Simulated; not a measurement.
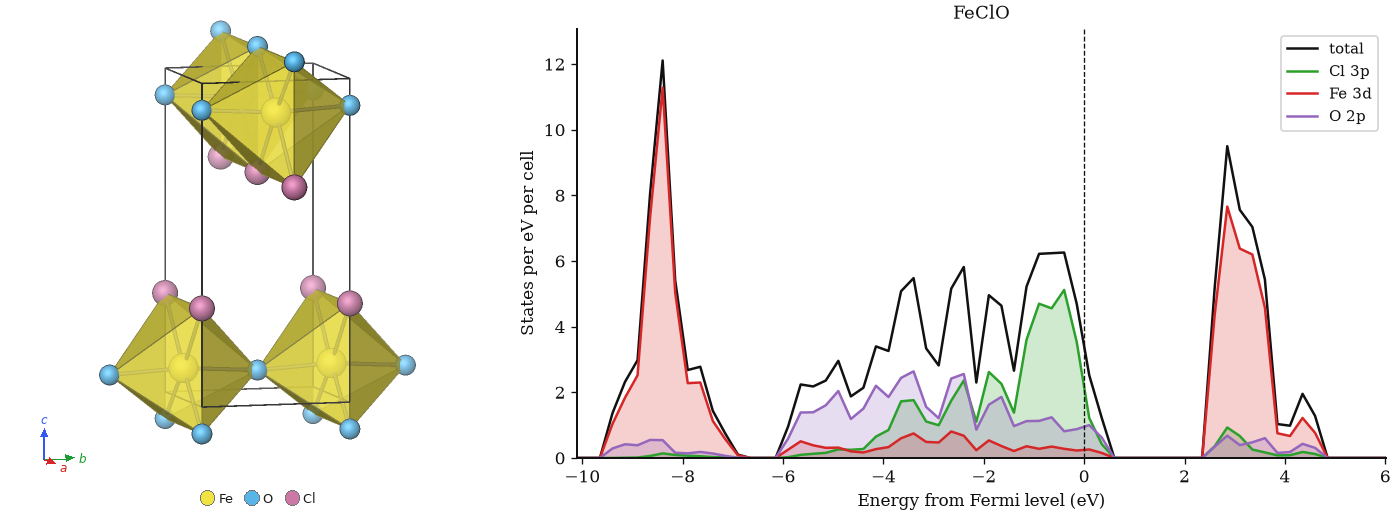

Density of states, beside the structure. Energies are counted from the Fermi level. The partial curves are projected on Löwdin-orthogonalised atomic shells.

Calculation on FeClO, space group Pmmn, 6 atoms in the cell, cell charge +1 e; a = 3.72 Å, b = 7.89 Å, c = 3.27 Å, α = 90.00°, β = 90.00°, γ = 90.00°.

Computed with an electronic-structure code: DFT with r2SCAN, PAW plane waves, Ueff = 5.22 eV on Fe d, spin-polarised, 6×3×6 k mesh, Fermi-Dirac smearing of 0.1 eV.

Q: What is the density of states at the Fermi level?

A: It is a metal. The density of states at the Fermi level isn't well fixed here: it changes fast, and within 0.3 eV it runs from 1.5 to 5.6 per eV and cell.

Q: Where is the tallest peak in the window, and which states make it?

A: The tallest peak in the window is at −8.4 eV; by projected weight it is Fe 3d almost alone.

The cell carries a charge of +1 e on a uniform background.

The run behind this (6 atoms in its input) took 5.8 min on one thread (processor not recorded). The program was a development build.
